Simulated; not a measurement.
System: HC8 (slab).

```
CELL_PARAMETERS angstrom
4.93130 0.00000 0.00000
-2.46565 4.27064 0.00000
0.00000 0.00000 17.00003
ATOMIC_POSITIONS crystal
C 0.33333 0.16667 0.23529
C 0.33333 0.66667 0.23529
C 0.83333 0.16667 0.23529
C 0.83333 0.66667 0.23529
C 0.16667 0.33333 0.23529
C 0.16667 0.83333 0.23529
C 0.66667 0.33333 0.23529
C 0.66667 0.83333 0.23529
H 0.50000 0.16667 0.33118
```

A point of a scan over the structure, not its minimum; not relaxed (largest force 0.8 eV/Å); PAW files of the earlier set (soft_1); spin-polarised.

Theory: DFT PBE+D3(BJ), scalar-relativistic, plane waves, PAW.

Q: Predict the valence pseudo-density, electron localisation function and spin density between the atoms.

A: C–C (1.42 Å): ρ is about 2 e/Å³ halfway; the ELF peaks at about 0.95 between the atoms.
The largest spin moments sit on H: +0.4 μB in one cell of 9 atoms: with much of the spin spread outside that site. The cell of the calculation (9 atoms) carries 0.9 μB of net spin moment.

Q: Metal or insulator at this level of theory?

A: It is metallic or semimetallic at this level of theory: no gap opens.

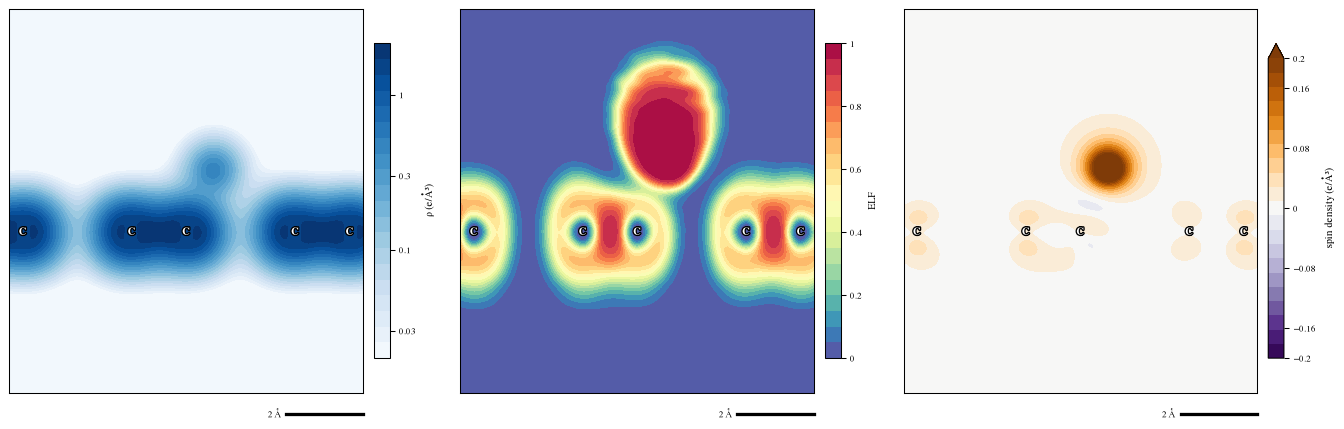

Computed valence pseudo-density, electron localisation function and spin density on the (110) plane of the calculation cell, a cut from vacuum to vacuum, in this order. Atoms just off the plane (H, 0.4 Å away) can leave unmarked features too.

Time and hardware: the PBE+D3(BJ) single point behind this (9 atoms in its input) took 13 s on one thread of AMD EPYC 9R45 (Zen 5), with a peak memory of 0.63 GiB. The command was `dft run input.yaml --threads 1 --pin off --max-ram 3072MiB --backend cpu --events-out ev --progress --plain --runs-dir out`. The host was shared with other jobs. The program was a development build.
